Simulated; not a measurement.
```cif
data_structure
_symmetry_space_group_name_H-M 'P 1'
_symmetry_Int_Tables_number 1
_cell_length_a 4.1480
_cell_length_b 11.4800
_cell_length_c 4.1770
_cell_angle_alpha 90.000
_cell_angle_beta 90.000
_cell_angle_gamma 90.000
_cell_volume 198.90
loop_
_atom_site_label
_atom_site_type_symbol
_atom_site_fract_x
_atom_site_fract_y
_atom_site_fract_z
_atom_site_occupancy
Sn1 Sn 0.00000 0.12000 0.25000 1
Sn2 Sn 0.50000 0.62000 0.25000 1
Sn3 Sn 0.00000 0.88000 0.75000 1
Sn4 Sn 0.50000 0.38000 0.75000 1
S1 S 0.00000 0.34900 0.25000 1
S2 S 0.50000 0.84900 0.25000 1
S3 S 0.00000 0.65100 0.75000 1
S4 S 0.50000 0.15100 0.75000 1
```

Space group Cmcm; not relaxed (largest force 0.4 eV/Å); computed pressure about −4 GPa in this cell.

The calculation used DFT PBE+D3(BJ), scalar-relativistic, plane waves, PAW.

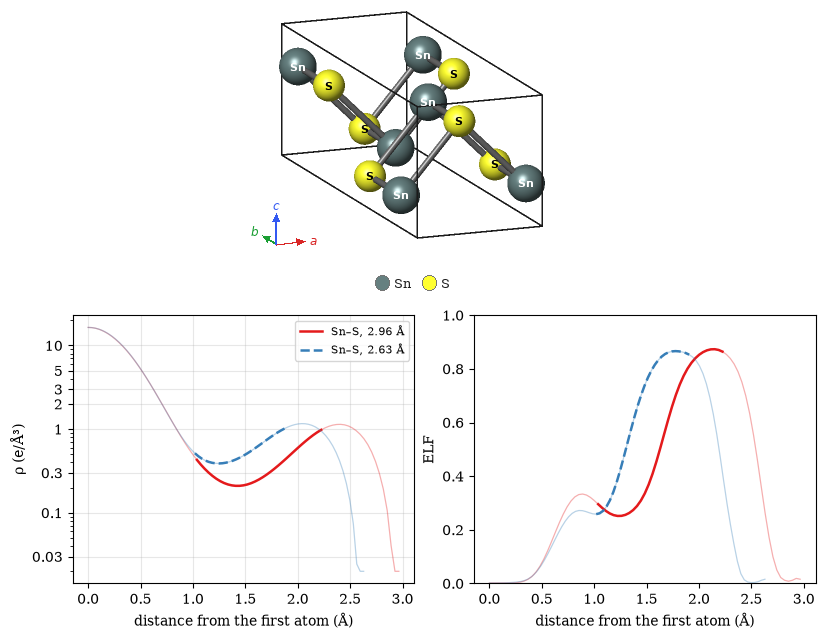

SnS. Valence electron density and ELF along straight lines between neighbouring atoms. Thin, pale parts lie inside the atomic spheres. The structure is drawn too.

In a PAW calculation such maps are meaningful between the atoms, not at the nuclei.

What can be read from the curves?

Answer. Sn–S (2.96 Å): ρ at the midpoint is about 0.21 e/Å³; the ELF peaks at about 0.85 in the valence shell of S, 0.8 Å from its nucleus, and drops to about 0.25 between the two atoms.
Sn–S (2.63 Å): ρ at the midpoint is about 0.4 e/Å³; the ELF peaks at about 0.85 in the valence shell of S, 0.9 Å from its nucleus, and is about 0.50 at the midpoint.

Timing: the PBE+D3(BJ) single point behind this (4 atoms in its input) took 28 s of wall time on one thread of Arm Neoverse V1, with a peak memory of 0.55 GiB. Command: `dft run input.yaml --threads 1 --pin off --max-ram 2560MiB --backend cpu --events-out ev --progress --plain --runs-dir out`. The host was shared with other jobs. The program was a development build.
